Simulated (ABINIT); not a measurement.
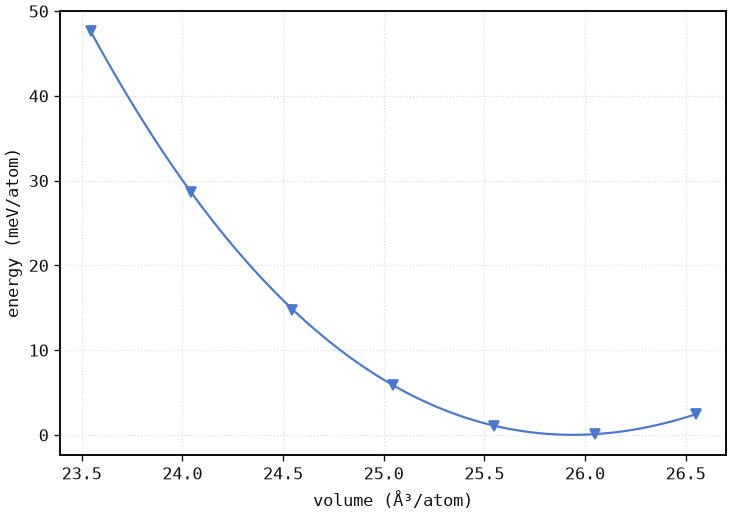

The figure shows the energy against volume.

Computed with ABINIT 10.8.3: plane-wave DFT, no spin polarisation; energies at scaled volumes of the given cell, shape and fractions fixed, counted from the fit's minimum, third-order Birch-Murnaghan fit. Level: PBE with D3(BJ).

### For which of these solids was it computed?
A. ZnS, F-43m (No. 216)
B. HgS, F-43m (No. 216)
C. Sn, Fd-3m (No. 227)

B, HgS: energy from 0.10 meV/atom to 47.64 meV/atom, V0 25.94 Å³/atom, B0 56.8 GPa. The others give: ZnS, energy from 0.07 meV/atom to 24.50 meV/atom, V0 19.41 Å³/atom, B0 77.2 GPa; Sn, energy from 0.23 meV/atom to 62.04 meV/atom, V0 35.58 Å³/atom, B0 39.9 GPa.

For HgS, limits of the calculation: pressures at fixed basis lie under the slope of the energies; spin-orbit coupling left out, heavy elements.

For Sn, limits of the calculation: pressures at fixed basis lie under the slope of the energies; the cutoff is too low for a sound stress, which is left out.

For ZnS, limits of the calculation: pressures at fixed basis lie under the slope of the energies; the cutoff is too low for a sound stress, which is left out.

Run times: 3 timed runs behind this (PBE+D3(BJ) equation of state; inputs of 2 atoms) took 1.8 to 3.4 min of wall time each, on one thread of Arm Neoverse V1 or Intel Xeon Platinum 8488C (Sapphire Rapids). Launch command: `abinit run.abi > log 2>&1`. The hosts were shared, so the times are rough.
